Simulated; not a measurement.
# Al: what the fields show

Input

```
crystal:
  lattice:
    - [-1.6797973663, 1.6797973663, 1.4278277614]
    - [1.6797973663, -1.6797973663, 1.4278277614]
    - [1.6797973663, 1.6797973663, -1.4278277614]
  atoms:
    - { symbol: Al, position: [0.0, 0.0, 0.0] }
basis:
  ecutwfc: 500
kpoints:
  mp_grid: { grid: [24, 24, 24] }
hamiltonian:
  xc: r2scan
scf:
  occupations: { method: gaussian, width: 0.15 }
output:
  forces: true
  stress: true
  eigenvalues: true
  write_density: true
  write_potential: true
  elf: true
  volumetric_format: npy
```

Run with:

```sh
dft run input.yaml --threads 1 --pin off --max-ram 2560MiB --backend cpu --events-out ev --progress --plain --runs-dir out
```

Below, planes, directions and counts refer to the conventional cell (a = 3.36 Å, b = 3.36 Å, c = 2.86 Å, α = 90.00°, β = 90.00°, γ = 90.00°).

Space group I4/mmm; a cell that goes back to a database of computed crystals (as listed there, or changed since), not necessarily the ambient phase; computed without spin polarisation.

All numbers below come from DFT r2SCAN, scalar-relativistic, plane waves, PAW.

In a PAW calculation such maps are meaningful between the atoms, not at the nuclei.

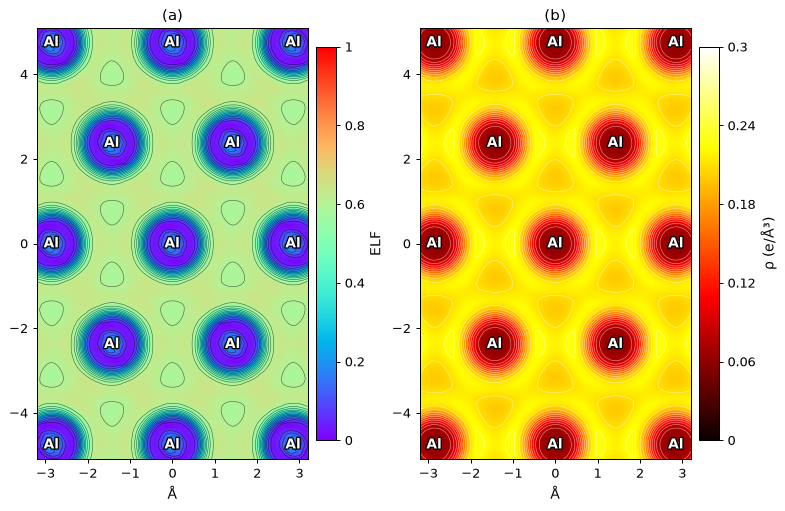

Figure 1. (a) electron localisation function; (b) valence pseudo-density on the (11̄0) plane of the conventional cell.

What do the fields say about this system?

The plane passes through Al nuclei. Al–Al (2.77 Å): ρ is about 0.22 e/Å³ halfway; the ELF peaks at about 0.65 between the atoms. Al–Al (2.86 Å): ρ at the midpoint is about 0.22 e/Å³; the ELF peaks at about 0.65 between the atoms. Between the atoms the lowest density in this plane is 0.2 e/Å³.

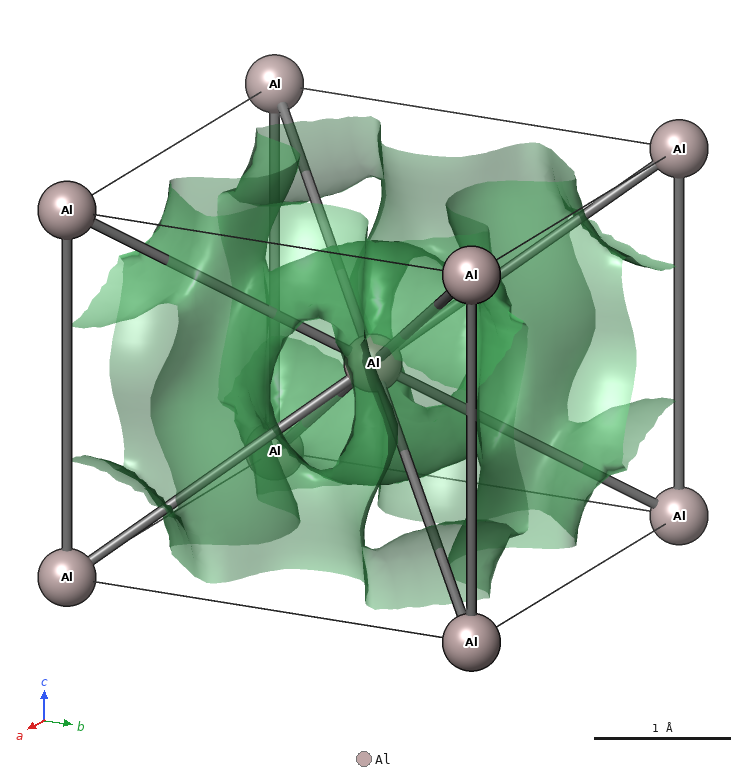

Figure 2. Isosurface of the ELF at 0.55 (green), seen at an oblique angle. Only the valence region is drawn (cores and ρ < 0.01 e/Å³ removed). Sticks mark near contacts.

Identify the bonds, lone pairs and shells in this picture.

The ELF exceeds this value in one network that runs through the whole crystal, counted in one cell of 2 atoms. Regions shared between cells count once. There are no localised bonds or lone pairs at this value.

Does the calculation make it a metal, or give it a gap?

It is gapless in this calculation (a metal or semimetal).

A run of the r2SCAN single point behind this took 49 s on one thread of AMD EPYC (Zen 3), with a peak memory of 0.5 GiB. The host was shared with other jobs. The program was a development build.
